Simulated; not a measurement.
## Single-point calculation, with input and output: GaN (part 1 of 2)

GaN (slab, 24 atoms in the cell), computed with DFT PBEsol, scalar-relativistic, plane waves, PAW, no spin polarisation.

The structure derives from an entry of the Crystallography Open Database. It belongs to a series of runs on one base structure; here: smearing: ['fixed', 0]. Figures and captions count atoms from 1; the log counts them from 0 in places.

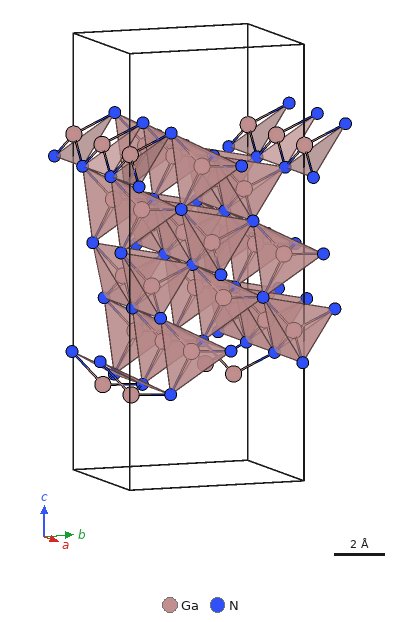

Fig. 1: The input geometry (polyhedral view of the 2 × 1 repeat of the cell, with the vacuum cut short, seen slightly off an axis; polyhedra are completed across the faces of the cell). An atom can appear more than once, as a periodic image.

**Input file**
```yaml
crystal:
  lattice:
    - [3.1825784872, 0.0, 0.0]
    - [0.0, 7.5680288786, 0.0]
    - [0.0, 0.0, 25.8648234265]
  atoms:
    - { symbol: Ga, position: [0.5, 0.0888008181, 0.2899691166] }
    - { symbol: "N", position: [0.0, 0.2351497607, 0.2962889208] }
    - { symbol: Ga, position: [0.5, 0.6772232975, 0.3143068791] }
    - { symbol: "N", position: [0.5, 0.9119947196, 0.3449644458] }
    - { symbol: Ga, position: [0.0, 0.3540682564, 0.3629824041] }
    - { symbol: "N", position: [0.5, 0.500417199, 0.3693022083] }
    - { symbol: Ga, position: [0.0, 0.9424907358, 0.3873201666] }
    - { symbol: "N", position: [0.0, 0.1772621579, 0.4179777333] }
    - { symbol: Ga, position: [0.5, 0.6193356947, 0.4359956916] }
    - { symbol: "N", position: [0.0, 0.7656846374, 0.4423154958] }
    - { symbol: Ga, position: [0.5, 0.2077581742, 0.4603334541] }
    - { symbol: "N", position: [0.5, 0.4425295963, 0.4909910208] }
    - { symbol: Ga, position: [0.0, 0.8846031331, 0.5090089792] }
    - { symbol: "N", position: [0.5, 0.0309520757, 0.5153287833] }
    - { symbol: Ga, position: [0.0, 0.4730256125, 0.5333467417] }
    - { symbol: "N", position: [0.0, 0.7077970346, 0.5640043084] }
    - { symbol: Ga, position: [0.5, 0.1498705714, 0.5820222667] }
    - { symbol: "N", position: [0.0, 0.2962195141, 0.5883420709] }
    - { symbol: Ga, position: [0.5, 0.7382930509, 0.6063600292] }
    - { symbol: "N", position: [0.5, 0.9730644729, 0.6370175959] }
    - { symbol: Ga, position: [0.0, 0.4151380097, 0.6550355542] }
    - { symbol: "N", position: [0.5, 0.5614869524, 0.6613553584] }
    - { symbol: Ga, position: [0.0, 0.0035604892, 0.6793733167] }
    - { symbol: "N", position: [0.0, 0.2383319113, 0.7100308834] }
basis:
  ecutwfc: 420
kpoints:
  mp_grid: { grid: [8, 4, 1] }
hamiltonian:
  xc: pbesol
scf:
  occupations: { method: fixed }
  max_iter: 82
output:
  forces: true
  stress: true
  eigenvalues: true
efield:
  axis: 3
  dipole_correction: true
  ramp_width: 0.04
```

Run as:
```bash
dft run input.yaml --threads 2 --pin off --max-ram 5120MiB --backend cpu --events-out ev --progress --plain --runs-dir out
```

**What the program printed**
```
Engine: dft, x86_64-unknown-linux-gnu
Pseudopotentials: kind: paw
Pseudopotential: Ga, paw, valence charge 13, recommended cutoff 420 eV (normal), Ga.paw
Pseudopotential: N, paw, valence charge 5, recommended cutoff 420 eV (normal), N.paw
Functional definition: PBEsol
  exchange = pbesol_x
  correlation = pbesol_c
Crystal: 24 atoms, lattice volume = 622.976 Å³
Basis set: ecut = 420 eV, 12249 PW (Γ), exchange–correlation on 48×108×360 points (8 copies of the dense FFT grid, shifted against one another)
Bands: 132, of which v1, the nominal top of the filled ones, is band 108 counted from 1 (107 counted from 0)
Symmetry: 2 space group operations
Space group: Pm (ITA 6), of the structure as read, at distance tolerance 8.5e-5 Å
k-points: 15 of 32 (time reversal used)
Non-local potential: Ga, projectors of the file, l = 0: 2, l = 1: 2, l = 2: 3, l = 3: 1
Non-local potential: N, projectors of the file, l = 0: 2, l = 1: 2, l = 2: 1
PAW form: soft (Blöchl's): semilocal exchange-correlation on the pseudo side does not see the compensation charge
PAW frozen core: Ga, regenerated for the run's functional, and the local potential with it (the file was generated under x = pbe(κ = 0.804, μ = 0.2195149727645171), c = pbe(β = 0.06672455060314922))
PAW frozen core: N, regenerated for the run's functional, and the local potential with it (the file was generated under x = pbe(κ = 0.804, μ = 0.2195149727645171), c = pbe(β = 0.06672455060314922))
PAW one-centre angular grid: Ga, 590 points (default); XC on 64 Gauss nodes
PAW one-centre angular grid: N, 110 points (default); XC on 64 Gauss nodes
Initial density: superposition of atomic densities (neutral atoms: chi_scale 0, normalization atom), corrected by the library's trained network
Initial wavefunctions: pseudopotential atomic-orbital guess
Functional: x = pbesol(κ = 0.804, μ = 0.12345679012345678), c = pbesol(β = 0.046)
SCF iter   1: F=—  HF=-49463.939832 eV  |F-HF|=—  |Δ(HF+E_count)|=         —  Δρ=1.20e-2  dr2=1.10e1  ethr=1.77e-3  p=-0.188 e·Å  D=-5.47e-2 V/Å  ΔV_dip=1.42 eV  dr2_dipole=7.13e0  V_vac-E_F(+/−)=6.33/4.91 eV  ⟨swp⟩=5.0  Hψ=7184  notcnv=0  defer=321
efield: sawtooth ramp at fractional position 0.9800 (placed from the atoms, in the widest stretch of the axis that holds none; the zero of the levels goes with the place), width 0.0400; the density the first Hamiltonian is built on has a dipole p = -0.188 e·Å; the dipole correction subtracts the counter field D = -5.47e-2 V/Å, which shifts the + side's vacuum level by +1.42 eV against the − side's; the planar-averaged density in the ramp window peaks in size at 1.7e-5 e/Å³
preconditioner: auto → Resta (q_TF=auto, 2.287 Å⁻¹)  ε∞=3.0  [insulator: Δε(μ)=0.049 eV  Ē_g=15.566 eV  n_scr=124 (ndim 8)  ℏωp=21.9 eV  f_vac=0.509  ε∞_Penn≈3.0  vacuum switching on, ρ_ref=1.8e-2 e/Å³]
SCF iter   2: F=—  HF=-49499.016218 eV  |F-HF|=—  |Δ(HF+E_count)|=    3.51e1  Δρ=1.00e-1  dr2=1.40e3  ethr=1.77e-3  p=-1.411 e·Å  D=-4.10e-1 V/Å  ΔV_dip=10.60 eV  dr2_dipole=1.13e3  V_vac-E_F(+/−)=9.34/-1.26 eV  ⟨swp⟩=4.5  Hψ=3551  notcnv=0  defer=324  κ⁻¹=1.0e0(r=1)
density mixer auto → broyden: gapped, with many states about μ (density of states about μ 0.57 of a free-electron gas's, 124 screened modes)
SCF iter   3: F=—  HF=-49463.697160 eV  |F-HF|=—  |Δ(HF+E_count)|=    3.53e1  Δρ=9.29e-3  dr2=2.51e0  ethr=1.77e-3  p=-0.204 e·Å  D=-5.92e-2 V/Å  ΔV_dip=1.53 eV  dr2_dipole=1.05e0  V_vac-E_F(+/−)=6.77/5.24 eV  ⟨swp⟩=2.3  Hψ=2713  notcnv=0  defer=327  κ⁻¹=2.3e-4(r=2)
SCF iter   4: F=—  HF=-49463.627243 eV  |F-HF|=—  |Δ(HF+E_count)|=   6.99e-2  Δρ=3.51e-3  dr2=8.13e-1  ethr=1.16e-3  p=-0.214 e·Å  D=-6.22e-2 V/Å  ΔV_dip=1.61 eV  dr2_dipole=5.86e-1  V_vac-E_F(+/−)=6.70/5.09 eV  ⟨swp⟩=1.9  Hψ=2300  notcnv=0  defer=317  κ⁻¹=2.1e-5(r=3)
SCF iter   5: F=—  HF=-49463.618880 eV  |F-HF|=—  |Δ(HF+E_count)|=   8.36e-3  Δρ=5.68e-3  dr2=8.47e-1  ethr=3.76e-4  p=-0.229 e·Å  D=-6.64e-2 V/Å  ΔV_dip=1.72 eV  dr2_dipole=2.87e-1  V_vac-E_F(+/−)=6.70/4.98 eV  ⟨swp⟩=1.7  Hψ=1741  notcnv=0  defer=314  κ⁻¹=2.0e-5(r=4)
SCF iter   6: F=—  HF=-49463.615617 eV  |F-HF|=—  |Δ(HF+E_count)|=   3.26e-3  Δρ=3.27e-3  dr2=1.87e-1  ethr=3.76e-4  p=-0.235 e·Å  D=-6.81e-2 V/Å  ΔV_dip=1.76 eV  dr2_dipole=5.41e-2  V_vac-E_F(+/−)=6.76/5.00 eV  ⟨swp⟩=1.1  Hψ=1811  notcnv=0  defer=309  κ⁻¹=2.3e-6(r=5)
SCF iter   7: F=—  HF=-49463.613004 eV  |F-HF|=—  |Δ(HF+E_count)|=   2.61e-3  Δρ=4.52e-3  dr2=7.68e-1  ethr=8.64e-5  p=-0.252 e·Å  D=-7.33e-2 V/Å  ΔV_dip=1.89 eV  dr2_dipole=3.35e-1  V_vac-E_F(+/−)=6.74/4.85 eV  ⟨swp⟩=2.0  Hψ=1821  notcnv=0  defer=316  κ⁻¹=3.1e-7(r=6)
SCF iter   8: F=—  HF=-49463.606783 eV  |F-HF|=—  |Δ(HF+E_count)|=   6.22e-3  Δρ=1.13e-3  dr2=7.55e-2  ethr=8.64e-5  p=-0.271 e·Å  D=-7.89e-2 V/Å  ΔV_dip=2.04 eV  dr2_dipole=4.75e-2  V_vac-E_F(+/−)=6.76/4.72 eV  ⟨swp⟩=1.4  Hψ=2078  notcnv=0  defer=317  κ⁻¹=1.7e-7(r=7)
SCF iter   9: F=—  HF=-49463.607755 eV  |F-HF|=—  |Δ(HF+E_count)|=   9.71e-4  Δρ=3.40e-3  dr2=5.86e-1  ethr=3.50e-5  p=-0.283 e·Å  D=-8.23e-2 V/Å  ΔV_dip=2.13 eV  dr2_dipole=3.07e-1  V_vac-E_F(+/−)=6.77/4.64 eV  ⟨swp⟩=1.4  Hψ=1696  notcnv=0  defer=317  κ⁻¹=2.7e-8(r=8)
SCF iter  10: F=—  HF=-49463.607907 eV  |F-HF|=—  |Δ(HF+E_count)|=   1.53e-4  Δρ=1.55e-3  dr2=9.91e-2  ethr=3.50e-5  p=-0.292 e·Å  D=-8.49e-2 V/Å  ΔV_dip=2.20 eV  dr2_dipole=4.75e-2  V_vac-E_F(+/−)=6.77/4.58 eV  ⟨swp⟩=1.9  Hψ=1744  notcnv=0  defer=317  κ⁻¹=5.8e-8(r=8)
SCF iter  11: F=—  HF=-49463.607505 eV  |F-HF|=—  |Δ(HF+E_count)|=   4.02e-4  Δρ=1.41e-3  dr2=9.06e-2  ethr=3.50e-5  p=-0.292 e·Å  D=-8.48e-2 V/Å  ΔV_dip=2.19 eV  dr2_dipole=4.60e-2  V_vac-E_F(+/−)=6.77/4.57 eV  ⟨swp⟩=1.0  Hψ=1730  notcnv=0  defer=295  κ⁻¹=1.0e-6(r=8)
SCF iter  12: F=—  HF=-49463.606574 eV  |F-HF|=—  |Δ(HF+E_count)|=   9.31e-4  Δρ=1.01e-3  dr2=5.27e-2  ethr=3.50e-5  p=-0.291 e·Å  D=-8.44e-2 V/Å  ΔV_dip=2.18 eV  dr2_dipole=2.85e-2  V_vac-E_F(+/−)=6.76/4.58 eV  ⟨swp⟩=1.0  Hψ=1690  notcnv=0  defer=294  κ⁻¹=8.5e-7(r=8)
SCF iter  13: F=—  HF=-49463.606322 eV  |F-HF|=—  |Δ(HF+E_count)|=   2.52e-4  Δρ=3.58e-4  dr2=6.38e-3  ethr=2.44e-5  p=-0.291 e·Å  D=-8.46e-2 V/Å  ΔV_dip=2.19 eV  dr2_dipole=3.38e-3  V_vac-E_F(+/−)=6.77/4.58 eV  ⟨swp⟩=1.1  Hψ=1693  notcnv=0  defer=294  κ⁻¹=2.8e-7(r=8)
SCF iter  14: F=—  HF=-49463.606255 eV  |F-HF|=—  |Δ(HF+E_count)|=   6.62e-5  Δρ=1.04e-4  dr2=4.86e-4  ethr=2.95e-6  p=-0.292 e·Å  D=-8.47e-2 V/Å  ΔV_dip=2.19 eV  dr2_dipole=2.50e-4  V_vac-E_F(+/−)=6.77/4.57 eV  ⟨swp⟩=1.2  Hψ=1916  notcnv=0  defer=294  κ⁻¹=9.7e-8(r=8)
SCF iter  15: F=—  HF=-49463.606259 eV  |F-HF|=—  |Δ(HF+E_count)|=   3.94e-6  Δρ=4.21e-5  dr2=8.97e-5  ethr=2.25e-7  p=-0.292 e·Å  D=-8.47e-2 V/Å  ΔV_dip=2.19 eV  dr2_dipole=4.87e-5  V_vac-E_F(+/−)=6.76/4.57 eV  ⟨swp⟩=1.0  Hψ=1690  notcnv=0  defer=292  κ⁻¹=5.4e-8(r=8)
SCF iter  16: F=—  HF=-49463.606394 eV  |F-HF|=—  |Δ(HF+E_count)|=   1.35e-4  Δρ=6.01e-5  dr2=1.80e-4  ethr=4.15e-8  p=-0.292 e·Å  D=-8.47e-2 V/Å  ΔV_dip=2.19 eV  dr2_dipole=9.56e-5  V_vac-E_F(+/−)=6.76/4.57 eV  ⟨swp⟩=1.0  Hψ=1784  notcnv=0  defer=290  κ⁻¹=2.4e-8(r=8)
SCF iter  17: F=—  HF=-49463.606394 eV  |F-HF|=—  |Δ(HF+E_count)|=   1.09e-7  Δρ=6.42e-5  dr2=2.17e-4  ethr=4.15e-8  p=-0.292 e·Å  D=-8.47e-2 V/Å  ΔV_dip=2.19 eV  dr2_dipole=1.18e-4  V_vac-E_F(+/−)=6.76/4.57 eV  ⟨swp⟩=1.0  Hψ=1690  notcnv=0  defer=290  κ⁻¹=2.6e-8(r=8)
SCF iter  18: F=—  HF=-49463.606394 eV  |F-HF|=—  |Δ(HF+E_count)|=   2.68e-7  Δρ=3.79e-5  dr2=7.42e-5  ethr=4.15e-8  p=-0.292 e·Å  D=-8.47e-2 V/Å  ΔV_dip=2.19 eV  dr2_dipole=4.02e-5  V_vac-E_F(+/−)=6.76/4.57 eV  ⟨swp⟩=1.0  Hψ=1690  notcnv=0  defer=290  κ⁻¹=1.3e-7(r=8)
SCF iter  19: F=—  HF=-49463.606394 eV  |F-HF|=—  |Δ(HF+E_count)|=   9.25e-8  Δρ=2.06e-5  dr2=2.21e-5  ethr=3.44e-8  p=-0.292 e·Å  D=-8.47e-2 V/Å  ΔV_dip=2.19 eV  dr2_dipole=1.20e-5  V_vac-E_F(+/−)=6.76/4.57 eV  ⟨swp⟩=1.0  Hψ=1690  notcnv=0  defer=290  κ⁻¹=2.5e-8(r=8)
SCF iter  20: F=—  HF=-49463.606394 eV  |F-HF|=—  |Δ(HF+E_count)|=   3.26e-8  Δρ=8.76e-6  dr2=4.04e-6  ethr=1.02e-8  p=-0.292 e·Å  D=-8.47e-2 V/Å  ΔV_dip=2.19 eV  dr2_dipole=2.20e-6  V_vac-E_F(+/−)=6.76/4.57 eV  ⟨swp⟩=1.0  Hψ=1690  notcnv=0  defer=290  κ⁻¹=9.6e-9(r=8)
SCF iter  21: F=—  HF=-49463.606394 eV  |F-HF|=—  |Δ(HF+E_count)|=   6.73e-9  Δρ=3.24e-6  dr2=5.72e-7  ethr=1.87e-9  p=-0.292 e·Å  D=-8.47e-2 V/Å  ΔV_dip=2.19 eV  dr2_dipole=3.16e-7  V_vac-E_F(+/−)=6.76/4.57 eV  ⟨swp⟩=1.0  Hψ=1690  notcnv=0  defer=290  κ⁻¹=2.1e-8(r=8)
SCF iter  22: F=-49463.606394 eV  HF=-49463.606394 eV  |F-HF|=2.90e-9  |Δ(HF+E_count)|=   1.16e-9  Δρ=1.89e-7  dr2=1.94e-9  ethr=4.63e-11  p=-0.292 e·Å  D=-8.47e-2 V/Å  ΔV_dip=2.19 eV  dr2_dipole=1.11e-9  V_vac-E_F(+/−)=6.76/4.57 eV  ⟨swp⟩=17.3  Hψ=10182  notcnv=0
SCF 1 converged in 22 iterations: F = -49463.606394 eV  dr2 = 1.94e-9
  greatest PAW one-centre occupation: 0.996 electrons in one spin orbital (limit 2), on the Ga atom at site 0 (counted from 0), in its partial waves of l = 2
```

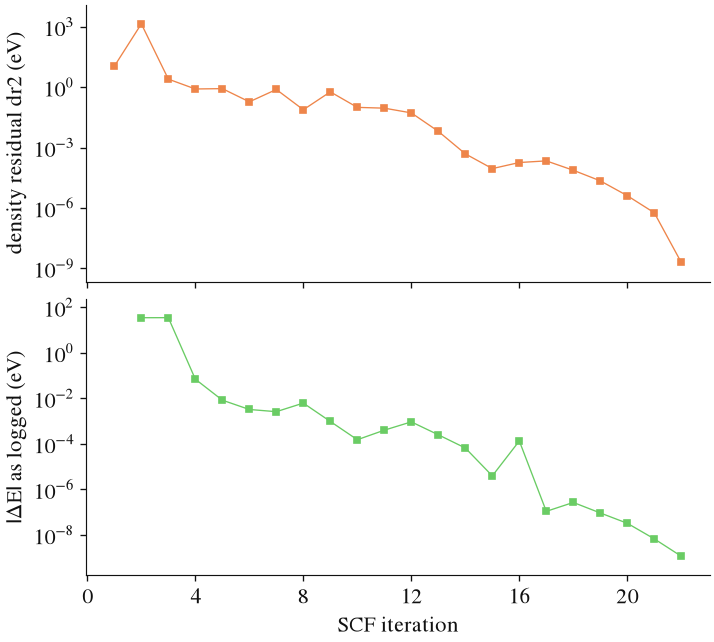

Fig. 2: Convergence of the self-consistent field: density residual dr2 and size of the energy change against the SCF iteration. The residual falls unevenly and jumps up by a factor of two or more 4 times on the way down.

```
SCF converged after 22 iterations
Stability not checked: this state was not tested for a lower state beside it, because the mixer in use, unlike msr1, does not test its closes by its own steps (another_mixer; see scf.mixing.algorithm and scf.lower_state_search)
Free energy (F): -49463.606394 eV
Harris-Foulkes:  -49463.606394 eV  (|F-HF|=2.90e-9)
Internal energy: -49463.606394 eV  (E = F + TS)
E sigma→0 (E₀):  -49463.606394 eV
Fermi energy:    1.278522 eV
Dipole field:    D = -0.084733 V/Å  (p = -0.291718 e·Å, saw-weighted, corrected)
Work function:   Φ+ = 6.7648 eV   Φ− = 4.5731 eV
Levels:          The Fermi level and band energies are counted from a zero that moves with the ramp; work functions are not
--- Per-component energies (eV) ---
  E_band       = -1987.000990
  E_kinetic    = 2937.186455
  E_local      = -262111.221412  (includes V_loc(G=0)·N_el)
  E_nonlocal   = 5700.939917
  E_hartree    = 129156.922017
  E_xc         = -1522.838159
  E_vxc        = -1593.047807  (∫ρ·V_xc dr)
  E_paw        = -24901.606725  (= ΣΔE_a)
  E_vpaw       = -5229.903870  (= ΣTr[D̂ρ^β])
  E_aug_tail   = 0.000418  (compensation charges beyond the density's cutoff)
  E_efield     = 0.012359  (sawtooth field / dipole correction)
  E_vefield    = -4.800539  (∫n·V_field dr)
  E_ewald      = 101266.305816
  E_core_change = 10.692920  (= ΣΔE_core)
  E_smearing   = -0.000000  (= −TS)
  E_closure    = 0.000000  (closes the sum)
  Σ components = -49463.606394   (vs F -49463.606394, Δ=0.00e0)
```

The PBEsol single point behind this (24 atoms in its input) needed 64 s of wall time on 2 threads of Intel Xeon 6975P-C (Granite Rapids), with a peak memory of 1.7 GiB. The host was shared, and the program was a development build.
